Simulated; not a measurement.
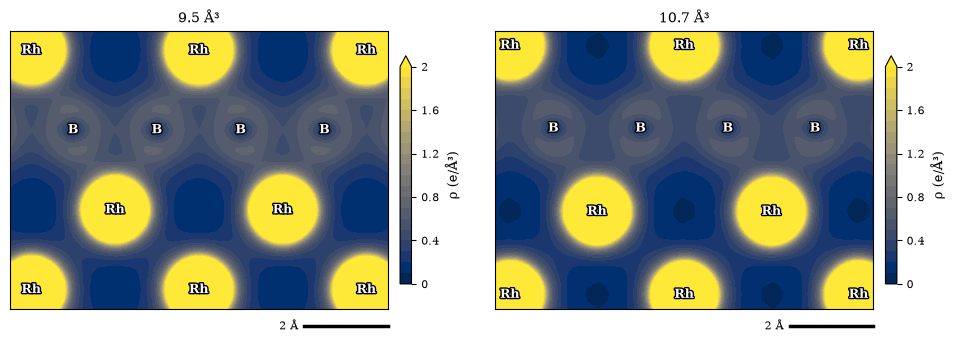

BRh. The valence charge density (pseudo) of cells scaled evenly to different volumes (given per atom above each panel), on the (110) plane of each (indices in the axes of the cell below), at one length scale and on one colour scale.

A structure from a database of computed crystals, not necessarily the ambient phase.

Method: Kohn-Sham DFT of a periodic cell, PBE, built-in PAW.

In a PAW calculation such maps are meaningful between the atoms, not at the nuclei.

The largest cell:

```xyz
4
Lattice="3.4433 0.0000 0.0000 -1.7217 2.9820 0.0000 0.0000 0.0000 4.1760" Properties=species:S:1:pos:R:3 pbc="T T T"
Rh    0.0000    1.9880    1.0440
Rh    1.7217    0.9940    3.1320
B     0.0000    0.0000    2.0880
B     0.0000    0.0000    0.0000
```

| volume (Å³/atom) | B–Rh contact in the plane (Å) | ρ at its midpoint (e/Å³) | pressure (GPa) | 
| --- | --- | --- | --- |
| 9.51 | 2.157 | 0.710 | 24.4 | 
| 10.11 | 2.202 | ? | ? | 
| 10.72 | 2.245 | 0.599 | −11.8 | 

Q: What values belong in the row with question marks?

A: Over the known rows ln ρ falls by 1.93 per Å of B–Rh distance (the line through the two), which gives 0.651 e/Å³ at 2.202 Å; the calculation gives 0.650 e/Å³. For the pressure, a straight line in volume between the neighbouring rows gives 6.4 GPa; the calculation gives 3.3, lower because pressure rises ever faster on compression.

Time and hardware: 3 timed runs behind this (PBE single point; inputs of 4 atoms) took 1.5 to 1.7 s of wall time each, on 2 threads of Arm Neoverse V1. Launch command: `dft run input.yaml --threads 2 --pin off --max-ram 5120MiB --backend cpu --events-out ev --progress --plain --runs-dir out`. The hosts were shared, and the program was a development build.
